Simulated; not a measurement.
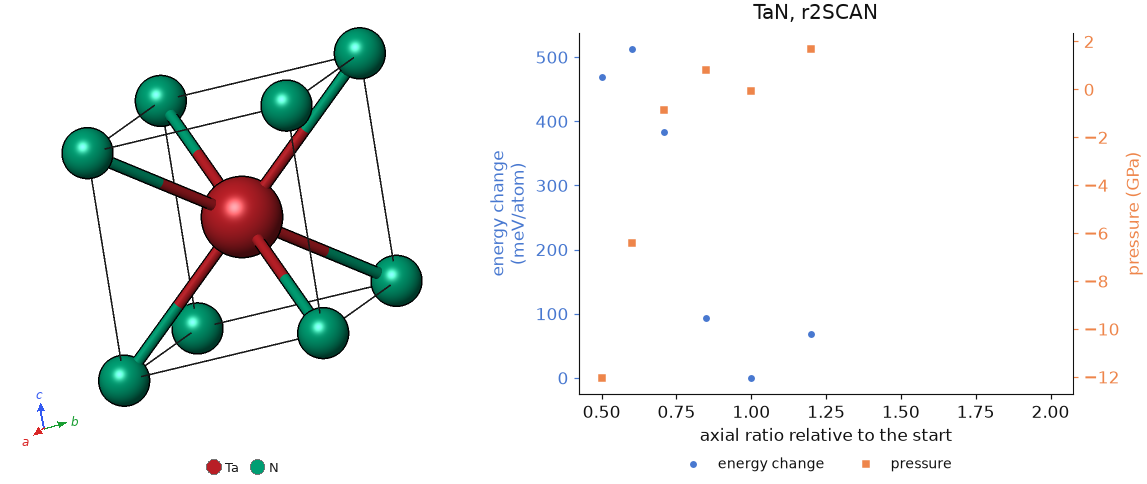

The plot gives the computed energy change and pressure against relative axial ratio for TaN, space group Fm-3m (No. 225). The cell is drawn beside the plot.

Starting cell:
```yaml
crystal:
  lattice:
    - [0.00000, 2.19827, 2.19827]
    - [2.19827, 0.00000, 2.19827]
    - [2.19827, 2.19827, 0.00000]
  atoms:
    - { symbol: Ta, position: [0.50000, 0.50000, 0.50000] }
    - { symbol: N, position: [0.00000, 0.00000, 0.00000] }
```

How it was computed, with an electronic-structure code: deformation of a crystal at fixed volume, lengths along the axis scaled against those across it, fractional coordinates fixed, by plane-wave density functional theory with PAW datasets, free energies less that of the undisturbed cell, pressure positive in compression; scalar-relativistic. Level: r2SCAN, no spin polarisation.

```csv
setting,value
wave cutoff,500 eV
k mesh,26×26×26
occupations,Gaussian
smearing width,0.15 eV
k shift,"(0, 0, 0) (mesh steps)"
start,relaxed
path,trigonal
axis direction,"(0.5774, 0.5774, 0.5774) (Cartesian unit vector)"
```

The points at relative axial ratio 1.41 and 2.00 are left out of the plot. What values does the calculation give there?

```tsv
axial ratio relative to the start	energy change (meV/atom)	pressure (GPa)
1.41	386	3.9
2.00	2957	44.3
```

Run times: 8 of the runs behind this (r2SCAN single point; inputs of 2 atoms) needed 19 to 82 s of wall time each (median 40 s), on one thread of Intel Xeon Platinum 8488C (Sapphire Rapids). Launch command: `dft run input.yaml --threads 1 --pin off --max-ram 2560MiB --backend cpu --events-out ev --progress --plain --runs-dir out`. The hosts were shared, and the program was a development build.
